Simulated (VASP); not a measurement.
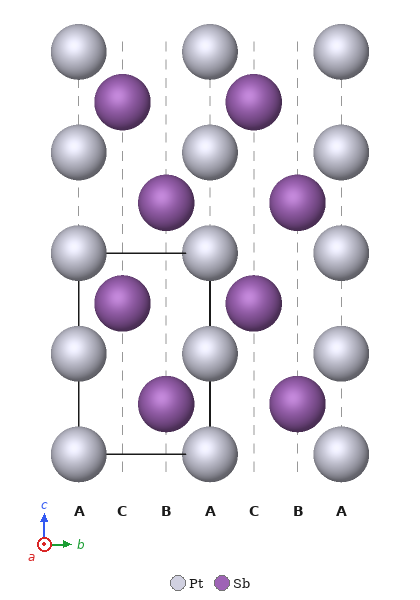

Projection along an edge of the hexagonal mesh, stacking direction c upwards. The dashed lines mark the three columns A (0, 0), B (1/3, 2/3) and C (2/3, 1/3). The sequence starts with the first layer at or above the cell's origin.

SbPt: an entry of the Crystallography Open Database, as set up for an electronic-structure calculation.

### Read off the stacking sequence over one period.

Pt(A) – Sb(B) – Pt(A) – Sb(C) (four layers in 5.47 Å).

### How are the Sb layers alone stacked?

Sb layers alone: BC, the hexagonal close-packed type.

### Which positions between or in the Sb layers do the other atoms fill?

Pt: two octahedral sites, counted in one hexagonal cell.

Run time: the PBE single point behind this (4 atoms in its input) took 84 s on one MPI rank of AMD EPYC 7R43 (Zen 3). Launch command: `mpirun -np 1 vasp_std > vasp.out`. The host was shared with other jobs.
